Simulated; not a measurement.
# Nb (Im-3m): convergence with wavefunction cutoff

Aim: find how far wavefunction cutoff must go before the results for Nb settle, at PBE. This setting moves, with any that are tied to it; all else stays.

All numbers are computed with an electronic-structure code; they aren't measurements. Logs are shortened: lines on timing, memory, paths and dates and some standing lists are left out, and cuts for length are marked.

**1. The crystal as given**

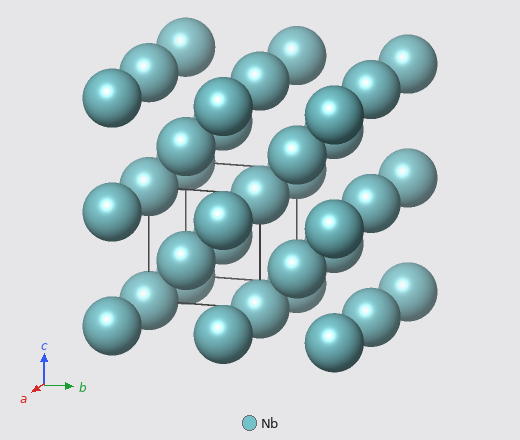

The structure, seen slightly off an axis (niobium teal).

**2. With wavefunction cutoff 400 eV**

File input.yaml:

```yaml
crystal:
  lattice:
    - [-1.66395, 1.66395, 1.66395]
    - [1.66395, -1.66395, 1.66395]
    - [1.66395, 1.66395, -1.66395]
  atoms:
    - { symbol: Nb, position: [0.0, 0.0, 0.0] }
hamiltonian:
  xc: pbe
  pseudopotentials: { kind: nc }
kpoints:
  mp_grid: { grid: [9, 9, 9] }
scf:
  occupations: { method: cold, width: 0.05 }
output:
  forces: true
  stress: true
  eigenvalues: true
basis:
  ecutwfc: "400 eV"
```

Potentials or basis: NC.

Launch:

```sh
> dft run input.yaml --threads 2 --pin off --max-ram 5632MiB --backend cpu --events-out ev --progress --plain --runs-dir out
```

Wall time 0.8 s (2 threads of Intel Xeon at 2.50GHz (Skylake/Cascade Lake), shared host); peak memory 0.22 GiB.

What came out:

```
Free energy            : -1799.5198 eV
Pressure               : -4.9 GPa
Band gap on the k mesh : none (metal or under the smearing width)
```

**3. With wavefunction cutoff 500 eV**

input.yaml, as its differences from that of step 2:

```diff
@@ -19,2 +19,2 @@
 basis:
-  ecutwfc: "400 eV"
+  ecutwfc: "500 eV"
```

Potentials or basis: NC.

Launch:

```sh
> dft run input.yaml --threads 2 --pin off --max-ram 5632MiB --backend cpu --events-out ev --progress --plain --runs-dir out
```

Wall time 0.95 s (2 threads of Intel Xeon at 2.50GHz (Skylake/Cascade Lake), shared host); peak memory 0.23 GiB.

Results:

```yaml
Free_energy: -1803.1675 eV
Pressure: -3.3 GPa
Band_gap_on_the_k_mesh: none (metal or under the smearing width)
```

**4. With wavefunction cutoff 600 eV**

input.yaml, as its differences from that of step 3:

```diff
@@ -19,2 +19,2 @@
 basis:
-  ecutwfc: "500 eV"
+  ecutwfc: "600 eV"
```

Launch:

```sh
> dft run input.yaml --threads 2 --pin off --max-ram 5632MiB --backend cpu --events-out ev --progress --plain --runs-dir out
```

It took 1.1 s on 2 threads of Intel Xeon at 2.50GHz (Skylake/Cascade Lake), shared host; peak memory 0.23 GiB.

Results:

```
Free energy            : -1804.9647 eV
Pressure               : -3.5 GPa
Band gap on the k mesh : none (metal or under the smearing width)
```

**5. With wavefunction cutoff 700 eV**

input.yaml, as its differences from that of step 4:

```diff
@@ -19,2 +19,2 @@
 basis:
-  ecutwfc: "600 eV"
+  ecutwfc: "700 eV"
```

Launch:

```sh
> dft run input.yaml --threads 2 --pin off --max-ram 5632MiB --backend cpu --events-out ev --progress --plain --runs-dir out
```

It took 1.1 s on 2 threads of Intel Xeon at 2.50GHz (Skylake/Cascade Lake), shared host; peak memory 0.24 GiB.

What came out:

```yaml
Free_energy: -1805.7541 eV
Pressure: -3.1 GPa
Band_gap_on_the_k_mesh: none (metal or under the smearing width)
```

**6. With wavefunction cutoff 850 eV**

input.yaml, as its differences from that of step 5:

```diff
@@ -19,2 +19,2 @@
 basis:
-  ecutwfc: "700 eV"
+  ecutwfc: "850 eV"
```

Potentials or basis: NC.

Launch:

```sh
> dft run input.yaml --threads 2 --pin off --max-ram 5632MiB --backend cpu --events-out ev --progress --plain --runs-dir out
```

Wall time 1.3 s (2 threads of Intel Xeon at 2.50GHz (Skylake/Cascade Lake), shared host); peak memory 0.25 GiB.

The run converged. Its results:

| Quantity | Value |
| --- | --- |
| Free energy | -1806.1225 eV |
| Pressure | -3.0 GPa |
| Band gap on the k mesh | none (metal or under the smearing width) |

**7. With wavefunction cutoff 1000 eV**

input.yaml, as its differences from that of step 6:

```diff
@@ -19,2 +19,2 @@
 basis:
-  ecutwfc: "850 eV"
+  ecutwfc: "1000 eV"
```

Launch:

```sh
> dft run input.yaml --threads 2 --pin off --max-ram 5632MiB --backend cpu --events-out ev --progress --plain --runs-dir out
```

Wall time 2 s (2 threads of Intel Xeon at 2.50GHz (Skylake/Cascade Lake), shared host); peak memory 0.26 GiB.

Results (log left out):

```
Free energy            : -1806.1839 eV
Pressure               : -3.0 GPa
Band gap on the k mesh : none (metal or under the smearing width)
```

**8. With wavefunction cutoff 1200 eV**

input.yaml, as its differences from that of step 7:

```diff
@@ -19,2 +19,2 @@
 basis:
-  ecutwfc: "1000 eV"
+  ecutwfc: "1200 eV"
```

Launch:

```sh
> dft run input.yaml --threads 2 --pin off --max-ram 5632MiB --backend cpu --events-out ev --progress --plain --runs-dir out
```

Wall time 3 s (2 threads of Intel Xeon at 2.50GHz (Skylake/Cascade Lake), shared host); peak memory 0.29 GiB.

Results (log left out):

| Property | Result |
| --- | --- |
| Free energy | -1806.1889 eV |
| Pressure | -3.0 GPa |
| Band gap on the k mesh | none (metal or under the smearing width) |

**9. With wavefunction cutoff 1400 eV**

input.yaml, as its differences from that of step 8:

```diff
@@ -19,2 +19,2 @@
 basis:
-  ecutwfc: "1200 eV"
+  ecutwfc: "1400 eV"
```

Potentials or basis: NC.

Launch:

```sh
> dft run input.yaml --threads 2 --pin off --max-ram 5632MiB --backend cpu --events-out ev --progress --plain --runs-dir out
```

Run time: 3.5 s. Hardware: 2 threads of Intel Xeon at 2.50GHz (Skylake/Cascade Lake), shared host; peak memory 0.3 GiB.

It converged, with:

| Quantity | Value |
| --- | --- |
| Free energy | -1806.1892 eV |
| Pressure | -3.0 GPa |
| Band gap on the k mesh | none (metal or under the smearing width) |

**10. With wavefunction cutoff 1700 eV**

input.yaml, as its differences from that of step 9:

```diff
@@ -19,2 +19,2 @@
 basis:
-  ecutwfc: "1400 eV"
+  ecutwfc: "1700 eV"
```

Potentials or basis: NC.

Launch:

```sh
> dft run input.yaml --threads 2 --pin off --max-ram 5632MiB --backend cpu --events-out ev --progress --plain --runs-dir out
```

Output:

```text
Warning: RAYON_NUM_THREADS=2 ignored (pool sized by the plan → 2); use --threads N
Engine: dft, x86_64-unknown-linux-gnu
Pseudopotentials: kind: nc
Pseudopotential: Nb, nc, valence charge 13, recommended cutoff 1115.666836 eV (normal), Nb.nc.paw
Functional definition: PBE
  parameter kappa = 0.804
  parameter beta = 0.06672455060314922
  exchange = pbe_x(kappa = kappa, mu = beta*pi^2/3)
  correlation = pbe_c(beta = beta)
Crystal: 1 atoms, lattice volume = 18.428 Å³
Basis set: ecut = 1700 eV, 2899 PW (Γ), exchange–correlation on 80×80×80 points (8 copies of the dense FFT grid, shifted against one another)
Bands: 11, of which v1, the nominal top of the filled ones, is band 7 counted from 1 (6 counted from 0)
Symmetry: 48 space group operations
Space group: Im-3m (ITA 229), of the structure as read, at distance tolerance 2.6e-5 Å
k-points: 35 of 729
Non-local potential: Nb, projectors of the file, l = 0: 2, l = 1: 2, l = 2: 2, l = 3: 1
Initial density: superposition of atomic densities (chi_scale 0.1, normalization cell)
Initial wavefunctions: pseudopotential atomic-orbital guess
Functional: x = pbe(κ = 0.804, μ = 0.2195149727645171), c = pbe(β = 0.06672455060314922)
SCF iter   1: F=—  HF=-1806.638839 eV  |F-HF|=—  |Δ(HF+E_count)|=         —  Δρ=7.72e-2  dr2=1.24e0  ethr=3.10e-3  ⟨swp⟩=6.0  Hψ=2794  notcnv=0
preconditioner: auto → none  [insulator: Δε(μ)=0.047 eV  Ē_g=7.718 eV  σ=0.050 eV  W_gap=0.62  n_scr=0 (ndim 8)  ℏωp=19.3 eV  f_vac=0.000  D(μ)=1.60/eV (n_scr^D=18)  ε∞_Penn≈7.3]
SCF iter   2: F=—  HF=-1806.195852 eV  |F-HF|=—  |Δ(HF+E_count)|=   4.43e-1  S|Δr|=    0.00e0  Δρ=2.43e-2  dr2=5.32e-2  ethr=3.10e-3  ⟨swp⟩=3.7  Hψ=1162  notcnv=0  defer=16
SCF iter   3: F=—  HF=-1806.189292 eV  |F-HF|=—  |Δ(HF+E_count)|=   6.56e-3  S|Δr|=    0.00e0  Δρ=8.51e-3  dr2=4.53e-3  ethr=4.09e-4  ⟨swp⟩=3.1  Hψ=592  notcnv=0  defer=16
SCF iter   4: F=—  HF=-1806.189426 eV  |F-HF|=—  |Δ(HF+E_count)|=   1.34e-4  S|Δr|=    0.00e0  Δρ=4.87e-4  dr2=1.23e-5  ethr=3.49e-5  ⟨swp⟩=1.3  Hψ=414  notcnv=0  defer=16
SCF iter   5: F=—  HF=-1806.189433 eV  |F-HF|=—  |Δ(HF+E_count)|=   6.95e-6  S|Δr|=    0.00e0  Δρ=5.52e-5  dr2=3.32e-7  ethr=9.45e-8  ⟨swp⟩=2.3  Hψ=610  notcnv=0  defer=16
SCF iter   6: F=-1806.189433 eV  HF=-1806.189433 eV  |F-HF|=9.55e-10  |Δ(HF+E_count)|=   1.11e-7  S|Δr|=    0.00e0  Δρ=3.76e-6  dr2=1.82e-9  ethr=7.69e-10  ⟨swp⟩=10.2  Hψ=2425  notcnv=0
SCF 1 converged in 6 iterations: F = -1806.189433 eV  dr2 = 1.82e-9
SCF converged after 6 iterations
Stability not checked: this state was not tested for a lower state beside it, because cold or Methfessel-Paxton smearing, or corrected tetrahedra, fill the levels in a way that the test cannot read (fill_not_monotonic; see scf.lower_state_search)
Free energy (F): -1806.189433 eV
Harris-Foulkes:  -1806.189433 eV  (|F-HF|=9.55e-10)
Internal energy: -1806.188455 eV  (E = F + TS)
E sigma→0 (E₀):  -1806.189107 eV
Entropy (-TS):   -0.000979 eV (-0.979 meV/atom)
Fermi energy:    17.504160 eV
--- Per-component energies (eV) ---
  E_band       = -70.722162
  E_kinetic    = 493.596862
  E_local      = -927.040779  (includes V_loc(G=0)·N_el)
  E_nonlocal   = 211.127355
  E_hartree    = 206.409684
  E_xc         = -459.679623
  E_vxc        = -261.226002  (∫ρ·V_xc dr)
  E_ewald      = -1330.601953
  E_smearing   = -0.000979  (= −TS)
  E_closure    = 0.000000  (closes the sum)
  Σ components = -1806.189433   (vs F -1806.189433, Δ=0.00e0)
--- Forces (eV/Å), atoms counted from 1 ---
  atom   1  Nb     0.00000000    -0.00000000     0.00000000
  max |Σ_I F_I| component: 7.23e-31 eV/Å
--- Stress (GPa, compression-positive) ---
       -2.979327      -0.000000      -0.000000
       -0.000000      -2.979327      -0.000000
        0.000000       0.000000      -2.979327
  P = ⅓ Tr σ = -2.9793 GPa (-29.793 kbar)
--- Band table (eV; the first three rows and the last of 35) ---
  k-point 0: bands = ["-36.8324", "-12.1945", "-12.1945", "-12.1945", "11.6543", "17.8921", "17.8921", "17.8921", "20.7262", "20.7262", "31.5924"]
  k-point 1: bands = ["-36.8065", "-12.3529", "-12.2430", "-12.1958", "12.1363", "17.6036", "17.8004", "18.3619", "20.3511", "20.7334", "31.9437"]
  k-point 2: bands = ["-36.7405", "-12.7405", "-12.3639", "-12.1990", "13.2848", "16.9596", "17.4569", "19.6976", "20.1607", "20.8259", "31.9698"]
  k-point 34: bands = ["-36.4585", "-13.0660", "-13.0369", "-13.0369", "14.0583", "14.1316", "22.1604", "22.1604", "22.7465", "25.7663", "27.4843"]
```

It took 2.8 s on 2 threads of Intel Xeon at 2.50GHz (Skylake/Cascade Lake), shared host; peak memory 0.33 GiB.

Results:

| Quantity | Value |
| --- | --- |
| Free energy | -1806.1894 eV |
| Pressure | -3.0 GPa |
| Band gap on the k mesh | none (metal or under the smearing width) |

**11. Result**

```
wavefunction cutoff  energy less the tightest run, at zero smearing (meV/atom)  pressure (GPa)  SCF cycles  CPU time (s)  peak memory (GiB)
             400 eV                                                    6669.51           -4.93           6          0.98               0.22
             500 eV                                                    3021.93           -3.34           6           1.3               0.23
             600 eV                                                    1224.74           -3.51           6           1.6               0.23
             700 eV                                                     435.39           -3.09           6           1.7               0.24
             850 eV                                                      66.90           -2.99           6             2               0.25
            1000 eV                                                       5.50           -2.99           6           2.6               0.26
            1200 eV                                                       0.51           -2.98           6           3.4               0.29
            1400 eV                                                       0.22           -2.98           6             4                0.3
            1700 eV                                                       0.00           -2.98           6           4.7               0.33
```

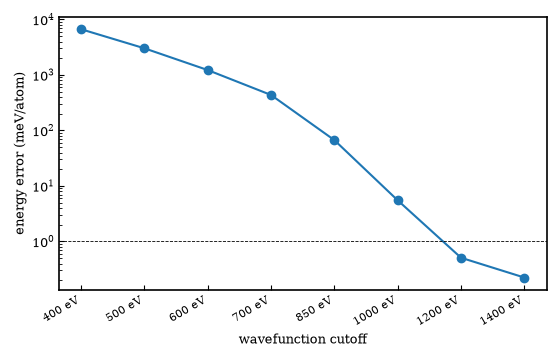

Size of the energy error against the tightest run, which is left out; errors under 0.01 meV/atom are drawn at 0.01, and the dashed line marks 1 meV/atom.

Against the tightest run, the energy stays within 1 meV/atom from 1200 eV on; the pressure stays within 0.1 GPa from 850 eV on. The tightest run that finished is the yardstick and may itself not be fully converged.
